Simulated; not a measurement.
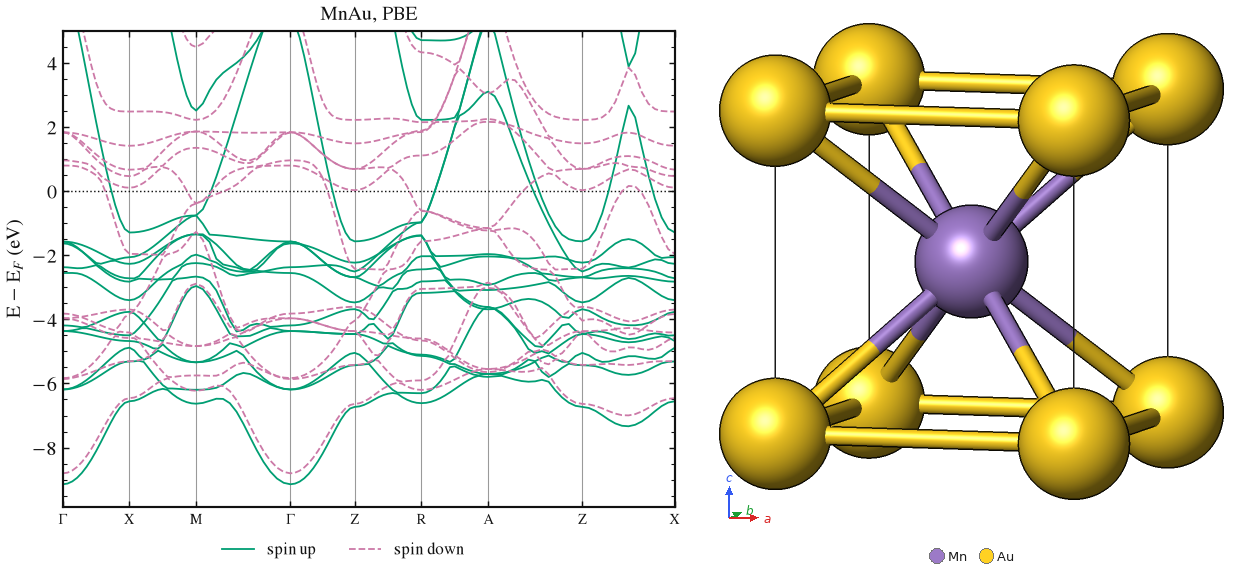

Describe the figure.

Band structure of MnAu, space group P4/mmm, 2 atoms in the cell, beside the structure. DFT, PBE, all-electron LAPW, scalar-relativistic, spin-polarised, 10×10×10 k mesh, Fermi-Dirac smearing of 0.03 eV. Energies are counted from the Fermi level. The path runs straight from each named point to the next.

A metal: 2 spin-up and 2 spin-down bands cross the Fermi level along this path. Bands cross the Fermi level on every line of the path.

Spin-orbit coupling is left out, which matters for Au.

Timing: the run behind this (2 atoms in its input) took 2.2 min on one thread of Arm Neoverse V2. The host was shared, so the time is rough. The program was a development build.
